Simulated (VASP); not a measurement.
Geometry relaxation, with input and output: Bi$_{2}$Ru$_{2}$O$_{7}$ (part 2 of 5)

The same run, continued: Bi$_{2}$Ru$_{2}$O$_{7}$ (Fd-3m, 22 atoms in the cell); Kohn-Sham DFT of a periodic cell, PBEsol, VASP PAW PBE potentials, recommended, no spin polarisation (VASP 6.6.1); cutoff 600 eV, 6×6×6 k-mesh, methfessel-paxton of 0.1 eV. The structure derives from a Materials Project entry.

Geometry of the input (Å; fractional positions):
```
0.0000  5.1405  5.1405
5.1405  0.0000  5.1405
5.1405  5.1405  0.0000
Bi 0.6250  0.6250  0.1250
Bi 0.6250  0.1250  0.6250
Bi 0.1250  0.6250  0.6250
Bi 0.6250  0.6250  0.6250
Ru 0.1250  0.1250  0.6250
Ru 0.1250  0.6250  0.1250
Ru 0.6250  0.1250  0.1250
Ru 0.1250  0.1250  0.1250
O  0.7500  0.7500  0.7500
O  0.5000  0.5000  0.5000
O  0.0462  0.4538  0.0462
O  0.7962  0.2038  0.7962
O  0.0462  0.0462  0.4538
O  0.4538  0.0462  0.0462
O  0.0462  0.4538  0.4538
O  0.4538  0.4538  0.0462
O  0.4538  0.0462  0.4538
O  0.2038  0.7962  0.7962
O  0.7962  0.2038  0.2038
O  0.2038  0.7962  0.2038
O  0.7962  0.7962  0.2038
O  0.2038  0.2038  0.7962
```

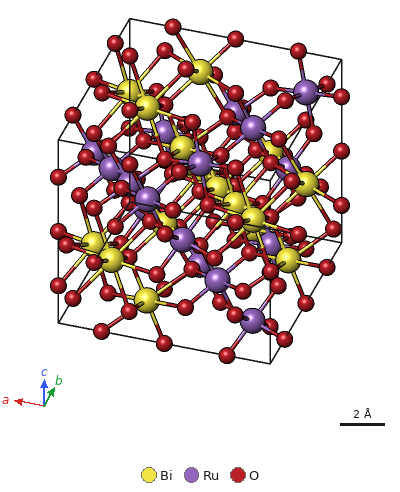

The structure as given in the input (ball-and-stick view of the cell 4 times as large as that of the calculation, set on its symmetry axes, seen at an oblique angle; bonded neighbours outside the cell are drawn too).

**Parts of OUTCAR, continued**
```
   k-points           NKPTS =     16   k-points in BZ     NKDIM =     16   number of bands    NBANDS=    120
   number of dos      NEDOS =    301   number of ions     NIONS =     22
   total plane-waves  NPLWV = 216000
   dimension x,y,z NGX =    60 NGY =   60 NGZ =   60
   dimension x,y,z NGXF=   120 NGYF=  120 NGZF=  120
   ions per type =               4   4  14
   NGX,Y,Z   is equivalent  to a cutoff of  13.72, 13.72, 13.72 a.u.
   NGXF,Y,Z  is equivalent  to a cutoff of  27.44, 27.44, 27.44 a.u.
 SYSTEM =  unknown system
   PREC   = accura    normal or accurate (medium, high low for compatibility)
   ISTART =      0    job   : 0-new  1-cont  2-samecut
   ICHARG =      2    charge: 1-file 2-atom 10-const
   ISPIN  =      1    spin polarized calculation?
   LNONCOLLINEAR =      F non collinear calculations
   LSORBIT =      F    spin-orbit coupling
   LASPH  =      T    aspherical Exc in radial PAW
   ENCUT  =  600.0 eV  44.10 Ry    6.64 a.u.  14.52 14.52 14.52*2*pi/ulx,y,z
   NELM   =     80;   NELMIN=  2; NELMDL= -5     # of ELM steps
   EDIFF  = 0.1E-05   stopping-criterion for ELM
   LREAL  =      F    real-space projection
   EDIFFG = -.1E-01   stopping-criterion for IOM
   NSW    =     90    number of steps for IOM
   IBRION =      2    ionic relax: 0-MD 1-quasi-New 2-CG
   NFREE  =      1    steps in history (QN), initial steepest desc. (CG)
   ISIF   =      3    stress and relaxation
   ISYM   =      2    0-nonsym 1-usesym 2-fastsym
   POTIM  = 0.5000    time-step for ionic-motion
   TEBEG  =    0.0;   TEEND  =   0.0 temperature during run
   PSTRESS=    0.0 pullay stress
   NELECT =     200.0000    total number of electrons
   NUPDOWN=      -1.0000    fix difference up-down
   EMIN   =  10.00;   EMAX   =-10.00  energy-range for DOS
   EFERMI =   0.00;   METHOD = LEGACY
   ISMEAR =     1;   SIGMA  =   0.10  broadening in eV -4-tet -1-fermi 0-gaus
   EFERMI_NEDOS =   21; number of points for ismear=-14 and -15
   IALGO  =     38    algorithm
   IMIX   =      4    mixing-type and parameters
     AMIX     =   0.40;   BMIX     =  1.00
     AMIX_MAG =   1.60;   BMIX_MAG =  1.00
  volume/ion in A,a.u.               =      12.35        83.34
  Fermi-wavevector in a.u.,A,eV,Ry     =   1.478197  2.793388 29.729641  2.185067
  Thomas-Fermi vector in A             =   2.592508
   LORBIT       =      0    0 simple, 1 ext, 2 COOP (PROOUT), +10 PAW based schemes
   GGA     = PS    functional components
   LHFCALC =     F    Hartree Fock is set to
   AEXX    =    0.0000 exact exchange contribution
   IVDW    =     0    specifies the selected vdW correction
   LEPSILON=     F    determine dielectric tensor
   LRPA    =     F    only Hartree local field effects (RPA)
 conjugate gradient relaxation of ions
 non-spin polarized calculation
 Methfessel and Paxton  Order N= 1 SIGMA  =   0.10
  energy-cutoff  :      600.00
  volume of cell :      271.68
 maximum number of plane-waves:      9185
 NGX is ok and might be reduce to    60
   NGX = 29   NGY = 29   NGZ = 29

--------------------------------------- Ionic step        1  -------------------------------------------

 number of electron     200.0000006 magnetization

 Free energy of the ion-electron system (eV)
  ---------------------------------------------------
  ext. energy  EPLUGINS =         0.00000000
  ---------------------------------------------------
  free energy    TOTEN  =      -156.97294193 eV

  energy without entropy =     -156.98083007  energy(sigma->0) =     -156.97557131

------------------------ aborting loop because EDIFF is reached ----------------------------------------

  FORCE on cell =-STRESS in cart. coord.  units (eV):
  Direction    XX          YY          ZZ          XY          YZ          ZX
  --------------------------------------------------------------------------------------
  -------------------------------------------------------------------------------------
  Total       -3.7486472     -3.7486472     -3.7486472      0.0000000      0.0000000     -0.0000000
  in kB      -22.1068975    -22.1068975    -22.1068975      0.0000000      0.0000000     -0.0000000
  external PRESSURE =     -22.1068975 kB  Pullay stress =       0.0000000 kB

 VOLUME and BASIS-vectors are now :
 -----------------------------------------------------------------------------
  energy-cutoff  :      600.00
  volume of cell :      271.68
      direct lattice vectors                 reciprocal lattice vectors
     0.000000000  5.140544440  5.140544440    -0.097265962  0.097265962  0.097265962
     5.140544440  0.000000000  5.140544440     0.097265962 -0.097265962  0.097265962
     5.140544440  5.140544440  0.000000000     0.097265962  0.097265962 -0.097265962

 POSITION                                       TOTAL-FORCE (eV/Angst)
 -----------------------------------------------------------------------------------
      3.85541      3.85541      6.42568         0.000000      0.000000      0.000000
      3.85541      6.42568      3.85541         0.000000      0.000000      0.000000
      6.42568      3.85541      3.85541         0.000000      0.000000      0.000000
      6.42568      6.42568      6.42568         0.000000      0.000000      0.000000
      3.85541      3.85541      1.28514         0.000000      0.000000      0.000000
      3.85541      1.28514      3.85541         0.000000      0.000000      0.000000
      1.28514      3.85541      3.85541         0.000000      0.000000      0.000000
      1.28514      1.28514      1.28514         0.000000      0.000000      0.000000
      7.71082      7.71082      7.71082         0.000000      0.000000      0.000000
      5.14054      5.14054      5.14054         0.000000      0.000000      0.000000
      2.57027      0.47532      2.57027         0.000000      0.131092      0.000000
      5.14054      8.18613      5.14054        -0.000000      0.131092      0.000000
      2.57027      2.57027      0.47532         0.000000      0.000000      0.131092
      0.47532      2.57027      2.57027         0.131092      0.000000      0.000000
      4.66523      2.57027      2.57027        -0.131092      0.000000      0.000000
      2.57027      2.57027      4.66523         0.000000      0.000000     -0.131092
      2.57027      4.66523      2.57027         0.000000     -0.131092      0.000000
      8.18613      5.14054      5.14054         0.131092      0.000000      0.000000
      2.09496      5.14054      5.14054        -0.131092      0.000000      0.000000
      5.14054      2.09496      5.14054        -0.000000     -0.131092      0.000000
      5.14054      5.14054      8.18613        -0.000000      0.000000      0.131092
      5.14054      5.14054      2.09496        -0.000000      0.000000     -0.131092
 -----------------------------------------------------------------------------------
    total drift:                                0.000000      0.000000      0.000000

  FREE ENERGIE OF THE ION-ELECTRON SYSTEM (eV)
  ---------------------------------------------------
  free  energy   TOTEN  =      -156.9729419271 eV

  energy  without entropy=     -156.9808300663  energy(sigma->0) =     -156.97557131

--------------------------------------- Ionic step        2  -------------------------------------------

 number of electron     200.0000030 magnetization

------------------------ aborting loop because EDIFF is reached ----------------------------------------

  FORCE on cell =-STRESS in cart. coord.  units (eV):
  Direction    XX          YY          ZZ          XY          YZ          ZX
  --------------------------------------------------------------------------------------
  -------------------------------------------------------------------------------------
  Total        5.3723452      5.3723452      5.3723452      0.0000000      0.0000000      0.0000000
  in kB       32.4766622     32.4766622     32.4766622      0.0000000      0.0000000      0.0000000
  external PRESSURE =      32.4766622 kB  Pullay stress =       0.0000000 kB

 VOLUME and BASIS-vectors are now :
 -----------------------------------------------------------------------------
  energy-cutoff  :      600.00
  volume of cell :      265.03
      direct lattice vectors                 reciprocal lattice vectors
     0.000000000  5.098288069  5.098288069    -0.098072136  0.098072136  0.098072136
     5.098288069  0.000000000  5.098288069     0.098072136 -0.098072136  0.098072136
     5.098288069  5.098288069 -0.000000000     0.098072136  0.098072136 -0.098072136

 POSITION                                       TOTAL-FORCE (eV/Angst)
 -----------------------------------------------------------------------------------
      3.82372      3.82372      6.37286         0.000000      0.000000      0.000000
      3.82372      6.37286      3.82372         0.000000      0.000000      0.000000
      6.37286      3.82372      3.82372         0.000000      0.000000      0.000000
      6.37286      6.37286      6.37286         0.000000      0.000000      0.000000
      3.82372      3.82372      1.27457         0.000000      0.000000      0.000000
      3.82372      1.27457      3.82372         0.000000      0.000000      0.000000
      1.27457      3.82372      3.82372         0.000000      0.000000      0.000000
      1.27457      1.27457      1.27457         0.000000      0.000000      0.000000
      7.64743      7.64743      7.64743         0.000000      0.000000      0.000000
      5.09829      5.09829      5.09829         0.000000      0.000000      0.000000
      2.54914      0.47768      2.54914         0.000000     -0.057424      0.000000
      5.09829      8.12511      5.09829         0.000000     -0.057424      0.000000
      2.54914      2.54914      0.47768         0.000000      0.000000     -0.057424
      0.47768      2.54914      2.54914        -0.057424      0.000000      0.000000
      4.62061      2.54914      2.54914         0.057424      0.000000      0.000000
      2.54914      2.54914      4.62061         0.000000      0.000000      0.057424
      2.54914      4.62061      2.54914         0.000000      0.057424      0.000000
      8.12511      5.09829      5.09829        -0.057424      0.000000      0.000000
      2.07146      5.09829      5.09829         0.057424      0.000000      0.000000
      5.09829      2.07146      5.09829         0.000000      0.057424      0.000000
      5.09829      5.09829      8.12511         0.000000      0.000000     -0.057424
      5.09829      5.09829      2.07146         0.000000      0.000000      0.057424
 -----------------------------------------------------------------------------------
    total drift:                                0.000000      0.000000      0.000000

  FREE ENERGIE OF THE ION-ELECTRON SYSTEM (eV)
  ---------------------------------------------------
  free  energy   TOTEN  =      -156.9567573376 eV

  energy  without entropy=     -156.9637151518  energy(sigma->0) =     -156.95907661

--------------------------------------- Ionic step        3  -------------------------------------------

 number of electron     200.0000020 magnetization

------------------------ aborting loop because EDIFF is reached ----------------------------------------

  FORCE on cell =-STRESS in cart. coord.  units (eV):
  Direction    XX          YY          ZZ          XY          YZ          ZX
  --------------------------------------------------------------------------------------
  -------------------------------------------------------------------------------------
  Total        0.1245022      0.1245022      0.1245022     -0.0000000      0.0000000      0.0000000
  in kB        0.7421493      0.7421493      0.7421493     -0.0000000      0.0000000      0.0000000
  external PRESSURE =       0.7421493 kB  Pullay stress =       0.0000000 kB

 VOLUME and BASIS-vectors are now :
 -----------------------------------------------------------------------------
  energy-cutoff  :      600.00
  volume of cell :      268.78
      direct lattice vectors                 reciprocal lattice vectors
     0.000000000  5.122187775  5.122187775    -0.097614539  0.097614539  0.097614539
     5.122187775  0.000000000  5.122187775     0.097614539 -0.097614539  0.097614539
     5.122187775  5.122187775 -0.000000000     0.097614539  0.097614539 -0.097614539

 POSITION                                       TOTAL-FORCE (eV/Angst)
 -----------------------------------------------------------------------------------
      3.84164      3.84164      6.40273        -0.000000     -0.000000     -0.000000
      3.84164      6.40273      3.84164        -0.000000     -0.000000     -0.000000
      6.40273      3.84164      3.84164        -0.000000     -0.000000     -0.000000
      6.40273      6.40273      6.40273        -0.000000     -0.000000     -0.000000
      3.84164      3.84164      1.28055        -0.000000     -0.000000     -0.000000
      3.84164      1.28055      3.84164        -0.000000     -0.000000     -0.000000
      1.28055      3.84164      3.84164        -0.000000     -0.000000     -0.000000
      1.28055      1.28055      1.28055        -0.000000     -0.000000     -0.000000
      7.68328      7.68328      7.68328        -0.000000     -0.000000     -0.000000
      5.12219      5.12219      5.12219        -0.000000     -0.000000     -0.000000
      2.56109      0.47633      2.56109        -0.000000      0.051813     -0.000000
      5.12219      8.15961      5.12219        -0.000000      0.051813     -0.000000
      2.56109      2.56109      0.47633        -0.000000     -0.000000      0.051813
      0.47633      2.56109      2.56109         0.051813     -0.000000     -0.000000
      4.64586      2.56109      2.56109        -0.051813     -0.000000     -0.000000
      2.56109      2.56109      4.64586        -0.000000     -0.000000     -0.051813
      2.56109      4.64586      2.56109        -0.000000     -0.051813     -0.000000
      8.15961      5.12219      5.12219         0.051813     -0.000000     -0.000000
      2.08477      5.12219      5.12219        -0.051813     -0.000000     -0.000000
      5.12219      2.08477      5.12219        -0.000000     -0.051813     -0.000000
      5.12219      5.12219      8.15961        -0.000000     -0.000000      0.051813
      5.12219      5.12219      2.08477        -0.000000     -0.000000     -0.051813
 -----------------------------------------------------------------------------------
    total drift:                                0.000000      0.000000      0.000000

  FREE ENERGIE OF THE ION-ELECTRON SYSTEM (eV)
  ---------------------------------------------------
  free  energy   TOTEN  =      -156.9953928290 eV

  energy  without entropy=     -157.0028819884  energy(sigma->0) =     -156.99788922

--------------------------------------- Ionic step        4  -------------------------------------------

 number of electron     200.0000020 magnetization

------------------------ aborting loop because EDIFF is reached ----------------------------------------

  FORCE on cell =-STRESS in cart. coord.  units (eV):
  Direction    XX          YY          ZZ          XY          YZ          ZX
  --------------------------------------------------------------------------------------
  -------------------------------------------------------------------------------------
  Total        0.1920315      0.1920315      0.1920315      0.0000000     -0.0000000      0.0000000
  in kB        1.1449330      1.1449330      1.1449330      0.0000000     -0.0000000      0.0000000
  external PRESSURE =       1.1449330 kB  Pullay stress =       0.0000000 kB

 VOLUME and BASIS-vectors are now :
 -----------------------------------------------------------------------------
  energy-cutoff  :      600.00
  volume of cell :      268.72
      direct lattice vectors                 reciprocal lattice vectors
     0.000000000  5.121820641  5.121820641    -0.097621536  0.097621536  0.097621536
     5.121820641  0.000000000  5.121820641     0.097621536 -0.097621536  0.097621536
     5.121820641  5.121820641 -0.000000000     0.097621536  0.097621536 -0.097621536

 POSITION                                       TOTAL-FORCE (eV/Angst)
```

The PBEsol cell relaxation behind this (22 atoms in its input) took 6.9 min of wall time on 8 MPI ranks of Intel Xeon 6975P-C (Granite Rapids). The command was `mpirun -np 8 vasp_std > vasp.out`. The host was shared with other jobs, which can slow a run.
